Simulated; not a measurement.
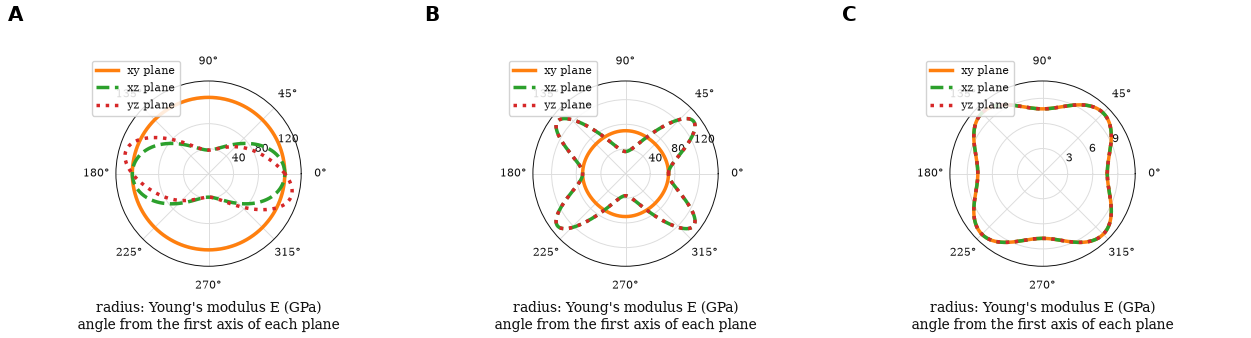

Each panel shows the Young's modulus as a function of direction in the xy, xz and yz planes for one of these solids: B₂O₃, I2_13 (No. 199), 16.5 Å³/atom, ions relaxed; GeP₃, R-3m (No. 166), 18.3 Å³/atom, ions relaxed; Sc₂Al, I4/mmm (No. 139), 21.4 Å³/atom, ions relaxed.

Calculation: elastic stress-strain coefficients at zero temperature from small strains of the given cell, Voigt order xx yy zz yz xz xy, Cartesian axes of the cell vectors; plane waves with PAW datasets, Γ-centred k mesh. Level: PBE, no spin polarisation.

Q: Match the panels to the solids.

A: A is GeP₃ (E along x, y, z: 122, 122, 37.7 GPa); B is Sc₂Al (E along x, y, z: 69.6, 69.6, 35.9 GPa); C is B₂O₃ (E along x, y, z: 7.74, 7.74, 7.74 GPa).

For GeP₃, limits of the calculation: metal sensitive to the k mesh.

For Sc₂Al, limits of the calculation: bands taken in; metal sensitive to the k mesh.

Cost: 3 timed runs behind this (PBE elastic-constant; inputs of 3 to 10 atoms) needed 3 to 15 min of wall time each, on 1 to 4 threads of various AMD EPYC, Arm Neoverse and Intel Xeon processors. The hosts were shared, and the program was a development build.
